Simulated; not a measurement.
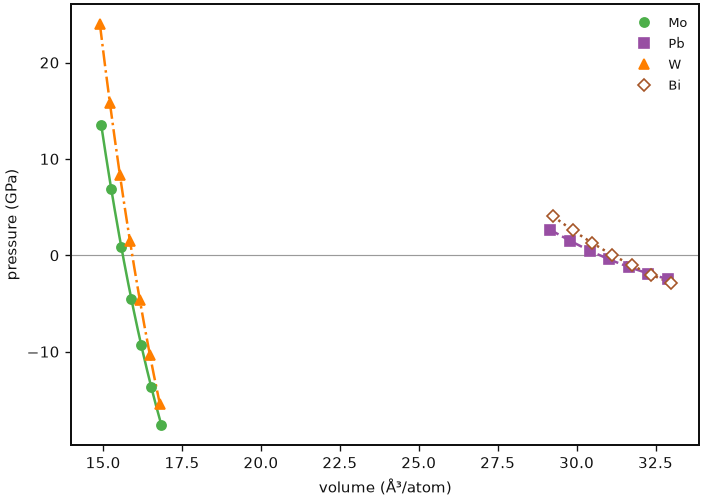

Pressure against volume, with one curve for each element, for Bi, Mo, Pb and W (all in space group Im-3m (No. 229)).

Settings that differ: Mo: k mesh 12×12×12; Pb: k mesh 9×9×9; W: k mesh 12×12×12; Bi: k mesh 9×9×9.

The fitted equilibrium volumes, smallest first, are Mo 15.624, W 15.923, Pb 30.743, Bi 31.162 Å³/atom. The fitted bulk moduli, smallest first, are Pb 44.2, Bi 56.8, Mo 274.8, W 319.2 GPa. For Mo, the pressure falls from 13.57 GPa at volume 14.94 Å³/atom to −17.60 GPa at 16.85 Å³/atom, and changes sign near 15.63 Å³/atom. For Pb, the pressure falls from 2.65 GPa at volume 29.17 Å³/atom to −2.47 GPa at 32.90 Å³/atom, and changes sign near 30.75 Å³/atom. For W, the pressure falls from 24.00 GPa at volume 14.90 Å³/atom to −15.43 GPa at 16.80 Å³/atom, and changes sign near 15.93 Å³/atom.

Computed with an electronic-structure code: plane-wave DFT, no spin polarisation; energies at scaled volumes of the given cell, shape and fractions fixed, counted from the fit's minimum, third-order Birch-Murnaghan fit. Level: r2SCAN.

- occupations: Fermi–Dirac
- smearing width: 0.05 eV
- potentials: built-in PAW
- wave cutoff: 500 eV
- density cutoff: 2000 eV

Limits of the calculation: spin-orbit coupling left out, heavy elements (Pb, Bi).

Run times: 4 timed runs behind this (r2SCAN equation of state) needed 6 to 60 s of wall time each, on 1 to 2 threads of various Intel Xeon processors. The hosts were shared, so the times are rough. The program was a development build.
